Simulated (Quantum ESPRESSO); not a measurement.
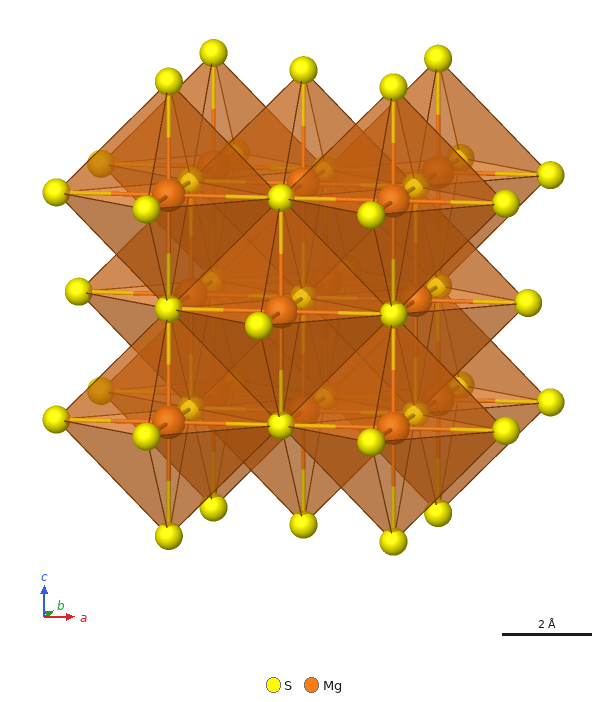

The structure as given in the input (polyhedral view of the cell 4 times as large as that of the calculation, set on its symmetry axes, seen slightly off an axis; polyhedra are completed across the faces of the cell). An atom can appear more than once, as a periodic image.

# Run report: MgS, band-structure run

The run: band-structure run of MgS (Fm-3m, 2 atoms in the cell). Method and program: Kohn-Sham DFT of a periodic cell, r2SCAN, SG15 PBE 1.2, no spin polarisation (Quantum ESPRESSO 7.5).

The structure derives from an entry of the Crystallography Open Database.

## Output
```
This program is part of the open-source Quantum ESPRESSO suite
     for quantum simulation of materials; please cite
         "P. Giannozzi et al., J. Phys.:Condens. Matter 21 395502 (2009);
         "P. Giannozzi et al., J. Phys.:Condens. Matter 29 465901 (2017);
         "P. Giannozzi et al., J. Chem. Phys. 152 154105 (2020);
          URL
     in publications or presentations arising from this work. More details at

     IMPORTANT: XC functional enforced from input :
     Exchange-correlation= R2SCAN
                           (   0   0   0   0   0 497 498)
     Any further DFT definition will be discarded
     Please, verify this is what you really want

     K-points division:     npool     =       2
     Subspace diagonalization in iterative solution of the eigenvalue problem:
     a serial algorithm will be used

     G-vector sticks info
     --------------------
     sticks:   dense  smooth     PW     G-vecs:    dense   smooth      PW
     Sum         931     931    283                18883    18883    3143

     Using Slab Decomposition

     bravais-lattice index     =            0
     lattice parameter (alat)  =       6.9528  a.u.
     unit-cell volume          =     237.6694 (a.u.)^3
     number of atoms/cell      =            2
     number of atomic types    =            2
     number of electrons       =        16.00
     number of Kohn-Sham states=           14
     kinetic-energy cutoff     =      70.0000  Ry
     charge density cutoff     =     280.0000  Ry
     scf convergence threshold =      1.0E-08
     mixing beta               =       0.5000
     number of iterations used =            8  plain     mixing
     Exchange-correlation= R2SCAN
                           (   0   0   0   0   0 497 498)

     celldm(1)=   6.952848  celldm(2)=   0.000000  celldm(3)=   0.000000
     celldm(4)=   0.000000  celldm(5)=   0.000000  celldm(6)=   0.000000

     crystal axes: (cart. coord. in units of alat)
               a(1) = (   0.000000   0.707107   0.707107 )
               a(2) = (   0.707107   0.000000   0.707107 )
               a(3) = (   0.707107   0.707107   0.000000 )

     reciprocal axes: (cart. coord. in units 2 pi/alat)
               b(1) = ( -0.707107  0.707107  0.707107 )
               b(2) = (  0.707107 -0.707107  0.707107 )
               b(3) = (  0.707107  0.707107 -0.707107 )

     PseudoPot. # 1 for S  read from file:
     S_ONCV_PBE-1.2.upf
     Pseudo is Norm-conserving, Zval =  6.0
     Generated using ONCVPSP code by D. R. Hamann
     Using radial grid of  602 points,  4 beta functions with:
                l(1) =   0
                l(2) =   0
                l(3) =   1
                l(4) =   1

     PseudoPot. # 2 for Mg read from file:
     Mg_ONCV_PBE-1.2.upf
     Pseudo is Norm-conserving, Zval = 10.0
     Generated using ONCVPSP code by D. R. Hamann
     Using radial grid of  602 points,  4 beta functions with:
                l(1) =   0
                l(2) =   0
                l(3) =   1
                l(4) =   1

     atomic species   valence    mass     pseudopotential
     S                 6.00    32.06000     S ( 1.00)
     Mg               10.00    24.30500     Mg( 1.00)

     No symmetry found

   Cartesian axes

     site n.     atom                  positions (alat units)
         1        S      tau(   1) = (   0.7071068   0.7071068   0.7071068  )
         2        Mg     tau(   2) = (   0.0000000   0.0000000   0.0000000  )

     number of k points=   172  Fermi-Dirac smearing, width (Ry)=  0.0037

     Number of k-points >= 100: set verbosity='high' to print them.

     Dense  grid:    18883 G-vectors     FFT dimensions: (  40,  40,  40)

     WARNING: libxc functional with ID  497 depends
      on external parameters: check the user_guide of
      QE if you need to modify them or to check their
      default values.

     WARNING: libxc functional with ID  498 depends
      on external parameters: check the user_guide of
      QE if you need to modify them or to check their
      default values.

     Initial potential from superposition of free atoms

     starting charge      15.9243, renormalised to      16.0000
     Starting wfcs are random

     Self-consistent Calculation

     iteration #  1     ecut=    70.00 Ry     beta= 0.50
     Davidson diagonalization with overlap
     ethr =  1.00E-02,  avg # of iterations =  8.3

     total energy              =    -129.38435957 Ry
     estimated scf accuracy    <      23.89565011 Ry

     iteration #  2     ecut=    70.00 Ry     beta= 0.50
     Davidson diagonalization with overlap
     ethr =  1.00E-02,  avg # of iterations =  1.0

     total energy              =    -129.45695302 Ry
     estimated scf accuracy    <       5.38348201 Ry

     iteration #  3     ecut=    70.00 Ry     beta= 0.50
     Davidson diagonalization with overlap
     ethr =  1.00E-02,  avg # of iterations =  1.0

     total energy              =    -129.46117651 Ry
     estimated scf accuracy    <       0.01844420 Ry

     iteration #  4     ecut=    70.00 Ry     beta= 0.50
     Davidson diagonalization with overlap
     ethr =  1.15E-04,  avg # of iterations =  2.1

     total energy              =    -129.46141312 Ry
     estimated scf accuracy    <       0.00115706 Ry

     iteration #  5     ecut=    70.00 Ry     beta= 0.50
     Davidson diagonalization with overlap
     ethr =  7.23E-06,  avg # of iterations =  4.0

     total energy              =    -129.46144974 Ry
     estimated scf accuracy    <       0.00004429 Ry

     iteration #  6     ecut=    70.00 Ry     beta= 0.50
     Davidson diagonalization with overlap
     ethr =  2.77E-07,  avg # of iterations =  2.5

     total energy              =    -129.46145610 Ry
     estimated scf accuracy    <       0.00000191 Ry

     iteration #  7     ecut=    70.00 Ry     beta= 0.50
     Davidson diagonalization with overlap
     ethr =  1.19E-08,  avg # of iterations =  2.3

     total energy              =    -129.46145636 Ry
     estimated scf accuracy    <       0.00000042 Ry

     iteration #  8     ecut=    70.00 Ry     beta= 0.50
     Davidson diagonalization with overlap
     ethr =  2.59E-09,  avg # of iterations =  1.3

     total energy              =    -129.46145638 Ry
     estimated scf accuracy    <       0.00000005 Ry

     iteration #  9     ecut=    70.00 Ry     beta= 0.50
     Davidson diagonalization with overlap
     ethr =  3.33E-10,  avg # of iterations =  1.5

     End of self-consistent calculation

     Number of k-points >= 100: set verbosity='high' to print the bands.

     the Fermi energy is     8.0382 ev

!    total energy              =    -129.46145639 Ry
     estimated scf accuracy    <          9.8E-10 Ry
     smearing contrib. (-TS)   =      -0.00000000 Ry
     internal energy E=F+TS    =    -129.46145639 Ry

     The total energy is F=E-TS. E is the sum of the following terms:
     one-electron contribution =     -68.19045495 Ry
     hartree contribution      =      34.16833100 Ry
     xc contribution           =     -18.72585590 Ry
     ewald contribution        =     -76.71347653 Ry

     convergence has been achieved in   9 iterations

     Forces acting on atoms (cartesian axes, Ry/au):

     atom    1 type  1   force =    -0.00000035   -0.00000042    0.00000022
     atom    2 type  2   force =     0.00000035    0.00000042   -0.00000022

     Total force =     0.000001     Total SCF correction =     0.000001
     SCF correction compared to forces is large: reduce conv_thr to get better values

     Computing stress (Cartesian axis) and pressure

          total   stress  (Ry/bohr**3)                   (kbar)     P=        3.24
   0.00002203   0.00000000   0.00000000            3.24        0.00        0.00
   0.00000000   0.00002203   0.00000000            0.00        3.24        0.00
   0.00000000   0.00000000   0.00002203            0.00        0.00        3.24

=------------------------------------------------------------------------------=
   JOB DONE.
=------------------------------------------------------------------------------=
```

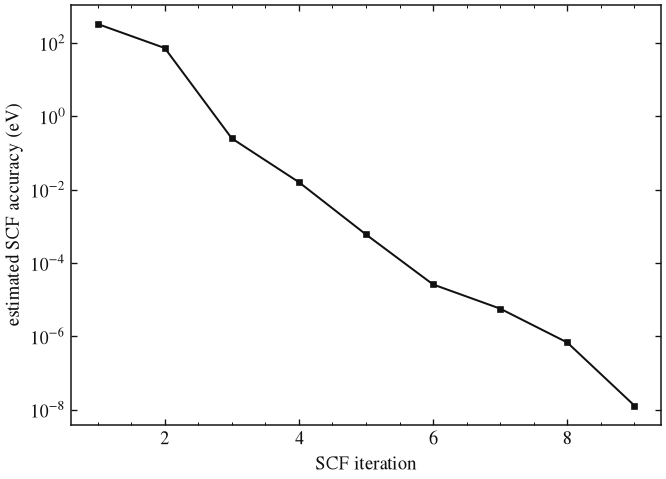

Convergence of the self-consistent field: estimated SCF accuracy against the iteration. The field takes 9 iterations in all.

This output came from the following input.

## Input
```
&CONTROL
  calculation = 'scf'
  prefix = 'pwscf'
  outdir = './tmp'
  pseudo_dir = './pseudo'
  tprnfor = .true.
  tstress = .true.
  disk_io = 'low'
/
&SYSTEM
  ibrav = 0
  nat = 2
  ntyp = 2
  ecutwfc = 70
  nbnd = 14
  input_dft = 'r2scan'
  occupations = 'smearing'
  smearing = 'fd'
  degauss = 0.00367493
  nosym = .true.
/
&ELECTRONS
  conv_thr = 1d-08
  electron_maxstep = 120
  mixing_beta = 0.5
/
ATOMIC_SPECIES
S     32.0600 S_ONCV_PBE-1.2.upf
Mg    24.3050 Mg_ONCV_PBE-1.2.upf
CELL_PARAMETERS angstrom
   0.0000000000    2.6016500000    2.6016500000
   2.6016500000    0.0000000000    2.6016500000
   2.6016500000    2.6016500000    0.0000000000
ATOMIC_POSITIONS crystal
S      0.5000000000    0.5000000000    0.5000000000
Mg     0.0000000000    0.0000000000    0.0000000000
K_POINTS automatic
7 7 7 0 0 0
```

## File bands.in
```
&CONTROL
  calculation = 'bands'
  prefix = 'pwscf'
  outdir = './tmp'
  pseudo_dir = './pseudo'
  disk_io = 'low'
  verbosity = 'high'
/
&SYSTEM
  ibrav = 0
  nat = 2
  ntyp = 2
  ecutwfc = 70
  nbnd = 14
  input_dft = 'r2scan'
  occupations = 'smearing'
  smearing = 'fd'
  degauss = 0.00367493
  nosym = .true.
/
&ELECTRONS
  conv_thr = 1d-08
  electron_maxstep = 120
  mixing_beta = 0.5
  diago_full_acc = .true.
  startingwfc = 'random'
/
ATOMIC_SPECIES
S     32.0600 S_ONCV_PBE-1.2.upf
Mg    24.3050 Mg_ONCV_PBE-1.2.upf
CELL_PARAMETERS angstrom
   0.0000000000    2.6016500000    2.6016500000
   2.6016500000    0.0000000000    2.6016500000
   2.6016500000    2.6016500000    0.0000000000
ATOMIC_POSITIONS crystal
S      0.5000000000    0.5000000000    0.5000000000
Mg     0.0000000000    0.0000000000    0.0000000000
K_POINTS crystal
60
 0.0000000000  0.0000000000  0.0000000000 1
 0.0625000000  0.0000000000  0.0625000000 1
 0.1250000000  0.0000000000  0.1250000000 1
 0.1875000000  0.0000000000  0.1875000000 1
 0.2500000000  0.0000000000  0.2500000000 1
 0.3125000000  0.0000000000  0.3125000000 1
 0.3750000000  0.0000000000  0.3750000000 1
 0.4375000000  0.0000000000  0.4375000000 1
 0.5000000000  0.0000000000  0.5000000000 1
 0.5000000000  0.0625000000  0.5625000000 1
 0.5000000000  0.1250000000  0.6250000000 1
 0.5000000000  0.1875000000  0.6875000000 1
 0.5000000000  0.2500000000  0.7500000000 1
 0.4375000000  0.3125000000  0.7500000000 1
 0.3750000000  0.3750000000  0.7500000000 1
 0.3375000000  0.3375000000  0.6750000000 1
 0.3000000000  0.3000000000  0.6000000000 1
 0.2625000000  0.2625000000  0.5250000000 1
 0.2250000000  0.2250000000  0.4500000000 1
 0.1875000000  0.1875000000  0.3750000000 1
 0.1500000000  0.1500000000  0.3000000000 1
 0.1125000000  0.1125000000  0.2250000000 1
 0.0750000000  0.0750000000  0.1500000000 1
 0.0375000000  0.0375000000  0.0750000000 1
 0.0000000000  0.0000000000  0.0000000000 1
 0.0625000000  0.0625000000  0.0625000000 1
 0.1250000000  0.1250000000  0.1250000000 1
 0.1875000000  0.1875000000  0.1875000000 1
 0.2500000000  0.2500000000  0.2500000000 1
 0.3125000000  0.3125000000  0.3125000000 1
 0.3750000000  0.3750000000  0.3750000000 1
 0.4375000000  0.4375000000  0.4375000000 1
 0.5000000000  0.5000000000  0.5000000000 1
 0.5250000000  0.4500000000  0.5250000000 1
 0.5500000000  0.4000000000  0.5500000000 1
 0.5750000000  0.3500000000  0.5750000000 1
 0.6000000000  0.3000000000  0.6000000000 1
 0.6250000000  0.2500000000  0.6250000000 1
 0.5833333333  0.2500000000  0.6666666667 1
 0.5416666667  0.2500000000  0.7083333333 1
 0.5000000000  0.2500000000  0.7500000000 1
 0.5000000000  0.2857142857  0.7142857143 1
 0.5000000000  0.3214285714  0.6785714286 1
 0.5000000000  0.3571428571  0.6428571429 1
 0.5000000000  0.3928571429  0.6071428571 1
 0.5000000000  0.4285714286  0.5714285714 1
 0.5000000000  0.4642857143  0.5357142857 1
 0.5000000000  0.5000000000  0.5000000000 1
 0.4821428571  0.4821428571  0.5357142857 1
 0.4642857143  0.4642857143  0.5714285714 1
 0.4464285714  0.4464285714  0.6071428571 1
 0.4285714286  0.4285714286  0.6428571429 1
 0.4107142857  0.4107142857  0.6785714286 1
 0.3928571429  0.3928571429  0.7142857143 1
 0.3750000000  0.3750000000  0.7500000000 1
 0.6250000000  0.2500000000  0.6250000000 1
 0.5937500000  0.1875000000  0.5937500000 1
 0.5625000000  0.1250000000  0.5625000000 1
 0.5312500000  0.0625000000  0.5312500000 1
 0.5000000000  0.0000000000  0.5000000000 1
```

Command:
```bash
OMP_NUM_THREADS=1 mpirun -n 2 pw.x -nk 2 -in pw.in > pw.out
OMP_NUM_THREADS=1 mpirun -n 2 pw.x -nk 2 -in bands.in > bands.out
```

## Results in brief

```csv
quantity,value
outcome,converged
space group (tolerance 0.01 Å),Fm-3m (225)
electrons treated,16
free energy,−1761.4128 eV
Fermi energy,8.038 eV
gap on the k-point mesh,3.74 eV
gap on the band path,3.52 eV
pressure,0.32 GPa
largest force (length of the vector),under 0.001 eV/Å
hardware,"2 threads of Arm Neoverse V2, 24 GiB of memory available, shared host"
wall time,2.8 min (CPU time 5.5 min)
peak memory,0.22 GiB
```

## Notes

Further notes kept with the run: potentials made for another functional. Notes on the run: SCF correction compared to forces is large. Points of doubt noted for this run: potentials made for another functional.
